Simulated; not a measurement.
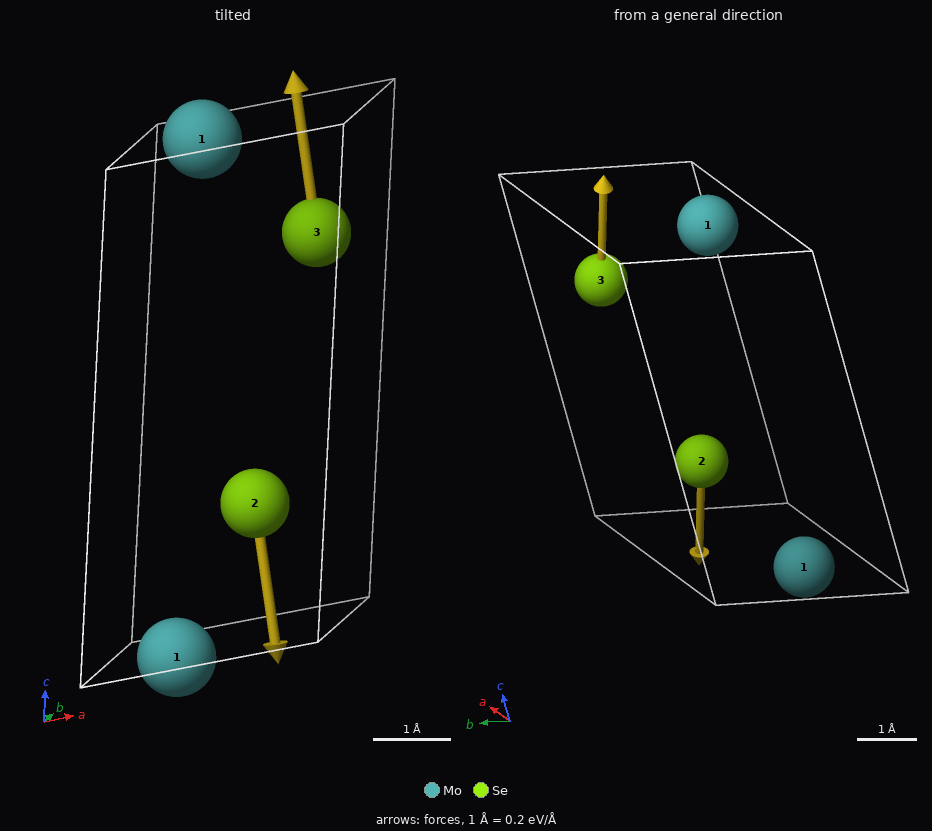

Shown here is a spheres-only view of the crystal, taken slightly off an axis and from a general direction. The cell (the run's own, in a reduced setting) is drawn as a box. The arrows are the computed forces on the atoms.

System: MoSe₂. Results below were computed with DFT, HSE06, plane waves, PAW; the settings were wavefunction cutoff 420 eV, k-points about 0.37 Å⁻¹ apart, no spin polarisation.

### Would an optimiser stop at this geometry?

No. The atoms still feel forces of up to about 0.35 eV/Å, far above a usual threshold of 0.01 to 0.03 eV/Å.

### Which atom is furthest from force balance?

Se2 and Se3, about 0.35 eV/Å.

The cell started as a structure listed in the Materials Project. Earlier steps of the study may have refined or changed the cell and positions. The program was used for an electronic-structure calculation on it.

Cost: the HSE06 single point behind this (3 atoms in its input) took 7.5 min of wall time on 4 threads of Intel Xeon at 2.5 GHz (Skylake/Cascade Lake), with a peak memory of 2.7 GiB. The host was shared, and the program was a development build.
